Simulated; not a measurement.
## Ta: 5 runs along one coordinate

System: Ta (P2₁/m, 2 atoms in the cell).
Method: DFT PBEsol, scalar-relativistic, plane waves, PAW, no spin polarisation.

The 5 runs differ only in the geometry, by a strain of the cell at fixed fractional positions. Against run 3, the strain is εxx = −0.01 η, εxy = η and εyy = −0.01 η. The structure derives from a Materials Project entry.

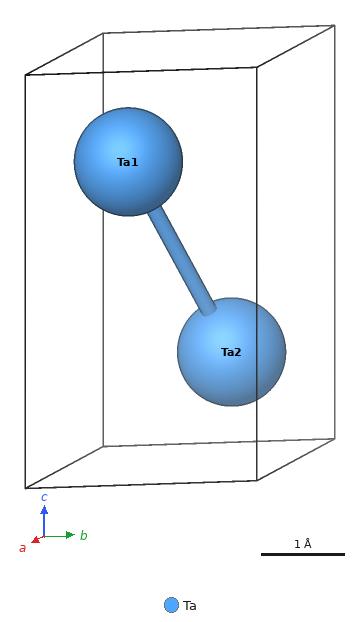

Figure 1. The structure of run 3 (ball-and-stick view of the cell of the calculation, seen slightly off an axis; atoms are numbered from 1 in the order of the input). An atom can appear more than once, as a periodic image.

**Input of run 3**
```yaml
crystal:
  lattice:
    - [2.8669354486, 0.0215020159, 0.0]
    - [-1.4148464323, 2.4720879216, 0.0]
    - [0.0, 0.0, 5.0914149207]
  atoms:
    - { symbol: Ta, position: [0.6666666667, 0.3333333333, 0.75] }
    - { symbol: Ta, position: [0.3333333333, 0.6666666667, 0.25] }
basis:
  ecutwfc: 420
kpoints:
  mp_grid: { grid: [24, 24, 12] }
hamiltonian:
  xc: pbesol
scf:
  occupations: { method: gaussian, width: 0.15 }
output:
  forces: true
  stress: true
  eigenvalues: true
```

Command:
```bash
dft run input.yaml --threads 1 --pin off --max-ram 2560MiB --backend cpu --events-out ev --progress --plain --runs-dir out
```

Run 2 differs from it as follows:
```diff
-    - [2.8669354486, 0.0215020159, 0.0]
-    - [-1.4148464323, 2.4720879216, 0.0]
+    - [2.8669354486, -0.0430040317, 0.0]
+    - [-1.4707103082, 2.5043409454, 0.0]
```

**Results, with one run withheld**

```tsv
run	strain parameter η (%)	free energy per atom, from the lowest run given (meV)	pressure (GPa)
1	−3.7502	4.29	0.10
2	−2.2501	?	?
3	0.0000	0.00	−0.02
4	1.5001	2.90	0.07
5	1.8751	3.67	0.08
```

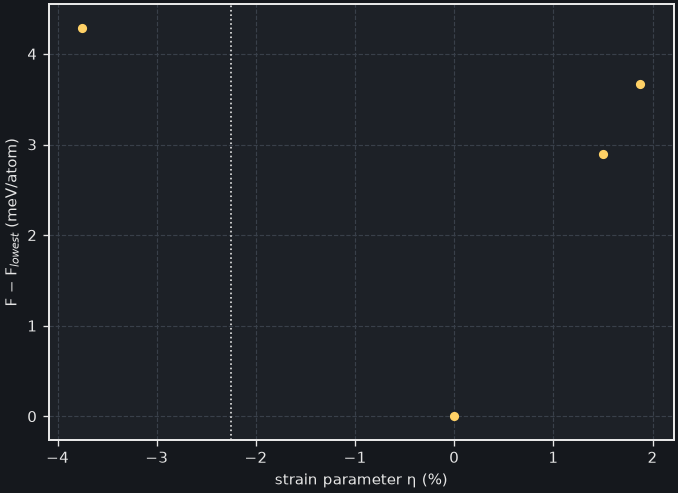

Figure 2. Free energy per atom of the runs given; the dotted line marks run 2.

Estimate the energy of run 2 from the others.

A quadratic polynomial in the coordinate, fitted to the 4 runs given, misses them by at most 0.17 meV per atom. With x = η + 0.0937, it reads F = −0.037792 + 0.85161 x + 0.55626 x² (meV per atom). At run 2 it gives 0.71 meV per atom, and the run itself gives 1.24. The fit has its minimum at η = −0.8592 %.

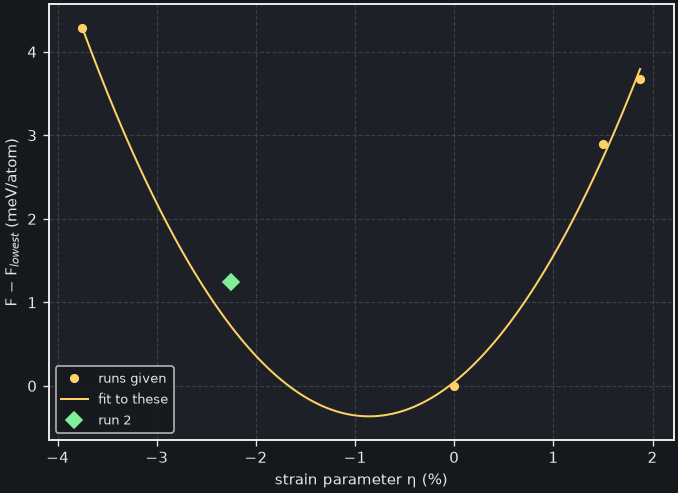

Figure 3. The fit and the withheld run.

**Output, shortened to warnings, some set-up lines, iterations and results (run 2)**
```
Basis set: ecut = 420 eV, 709 PW (Γ), exchange–correlation on 40×40×72 points (8 copies of the dense FFT grid, shifted against one another)
Symmetry: 4 space group operations
k-points: 2030 of 6912
Initial density: superposition of atomic densities (neutral atoms: chi_scale 0, normalization atom), corrected by the library's trained network
[...]
SCF iter   1: F=—  HF=-19612.417746 eV  |F-HF|=—  |Δ(HF+E_count)|=         —  Δρ=6.47e-3  dr2=1.12e-2  ethr=1.77e-3  ⟨swp⟩=5.1  Hψ=152341  notcnv=0
SCF iter   2: F=—  HF=-19612.415661 eV  |F-HF|=—  |Δ(HF+E_count)|=   2.09e-3  Δρ=3.98e-3  dr2=4.84e-3  ethr=4.29e-5  ⟨swp⟩=1.4  Hψ=53269  notcnv=0
SCF iter   3: F=—  HF=-19612.414183 eV  |F-HF|=—  |Δ(HF+E_count)|=   1.48e-3  Δρ=4.64e-4  dr2=3.67e-5  ethr=1.86e-5  ⟨swp⟩=2.0  Hψ=43677  notcnv=0
SCF iter   4: F=—  HF=-19612.414188 eV  |F-HF|=—  |Δ(HF+E_count)|=   4.83e-6  Δρ=1.27e-4  dr2=2.98e-6  ethr=1.41e-7  ⟨swp⟩=2.4  Hψ=60944  notcnv=0
SCF iter   5: F=-19612.414187 eV  HF=-19612.414188 eV  |F-HF|=1.83e-8  |Δ(HF+E_count)|=   3.18e-7  Δρ=1.86e-5  dr2=6.22e-8  ethr=1.15e-8  ⟨swp⟩=1.7  Hψ=38985  notcnv=0
SCF iter   6: F=-19612.414187 eV  HF=-19612.414187 eV  |F-HF|=1.17e-9  |Δ(HF+E_count)|=   1.07e-8  Δρ=3.99e-6  dr2=2.76e-9  ethr=2.39e-10  ⟨swp⟩=2.6  Hψ=116397  notcnv=0
SCF 1 converged in 6 iterations: F = -19612.414187 eV  dr2 = 2.76e-9
SCF converged after 6 iterations
Free energy (F): -19612.414187 eV
Harris-Foulkes:  -19612.414187 eV  (|F-HF|=1.17e-9)
Internal energy: -19612.385637 eV  (E = F + TS)
E sigma→0 (E₀):  -19612.399912 eV
Entropy (-TS):   -0.028550 eV (-14.275 meV/atom)
Fermi energy:    18.763309 eV
--- Per-component energies (eV) ---
  E_band       = -212.604110
  E_kinetic    = 732.576747
  E_local      = -1114.607016  (includes V_loc(G=0)·N_el)
  E_nonlocal   = 35.305922
  E_hartree    = 385.866006
  E_xc         = -433.800887
  E_vxc        = -407.408026  (∫ρ·V_xc dr)
  E_paw        = -16545.060843  (= ΣΔE_a)
  E_vpaw       = -230.203259  (= ΣTr[D̂ρ^β])
  E_aug_tail   = 0.000281  (compensation charges beyond the density's cutoff)
  E_ewald      = -2673.093141
  E_core_change = 0.427293  (= ΣΔE_core)
  E_smearing   = -0.028550  (= −TS)
  E_closure    = 0.000000  (closes the sum)
  Σ components = -19612.414187   (vs F -19612.414187, Δ=0.00e0)
--- Forces (eV/Å), atoms counted from 1 ---
  atom   1  Ta    -0.15048992    -0.00177308    -0.00000000
  atom   2  Ta     0.15048992     0.00177308     0.00000000
  max |Σ_I F_I| component: 0.00e0 eV/Å
--- Stress (GPa, compression-positive) ---
        0.133728       0.912029       0.000000
        0.912029       0.112225       0.000000
        0.000000       0.000000      -0.180770
  P = ⅓ Tr σ = 0.0217 GPa (0.217 kbar)
```

Notes: Spin–orbit coupling is left out, which matters for Ta.

Run times: 5 timed runs behind this (PBEsol single point; inputs of 2 atoms) took 55 to 72 s of wall time each (median 55 s), on one thread of Arm Neoverse V1. The hosts were shared, so the times are rough. The program was a development build.
